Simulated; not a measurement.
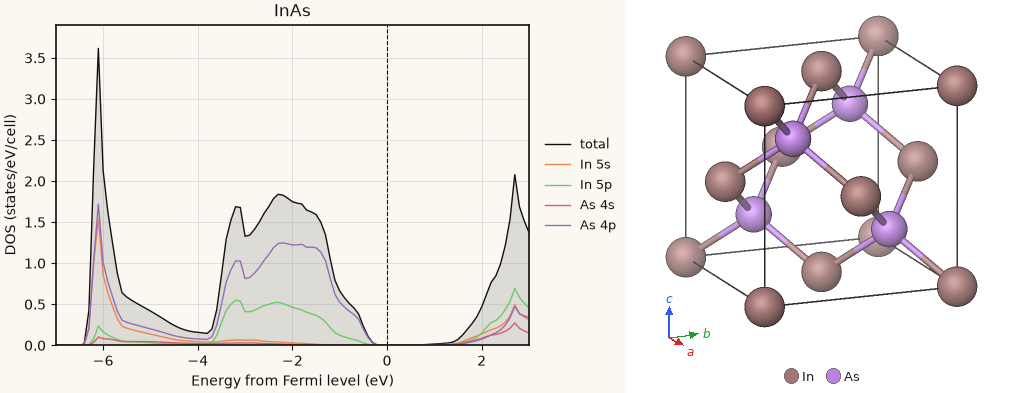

Density of states, beside the structure. Energies are counted from the Fermi level. The partial curves are projected on Löwdin-orthogonalised atomic shells.

The material is InAs, space group F-43m (No. 216), 2 atoms in the cell, InAs type; a = 4.28 Å, b = 4.28 Å, c = 4.28 Å, α = 60.00°, β = 60.00°, γ = 60.00°.

DFT HSE06 form with exact-exchange fraction 0.2, scalar-relativistic, plane waves, PAW, no spin polarisation, 6×6×6 k mesh, 420 eV cutoff, Gaussian smearing of 0.05 eV.

Question: Where is the tallest peak in the window, and which states make it?

Answer: The tallest peak in the window is at −6.1 eV; by projected weight it is As 4p (50 %) and In 5s (45 %).

The run behind this (2 atoms in its input) took 21 s (wall time) on 4 threads of Arm Neoverse V1, with a peak memory of 1.8 GiB. The host was shared with other jobs. The program was a development build.
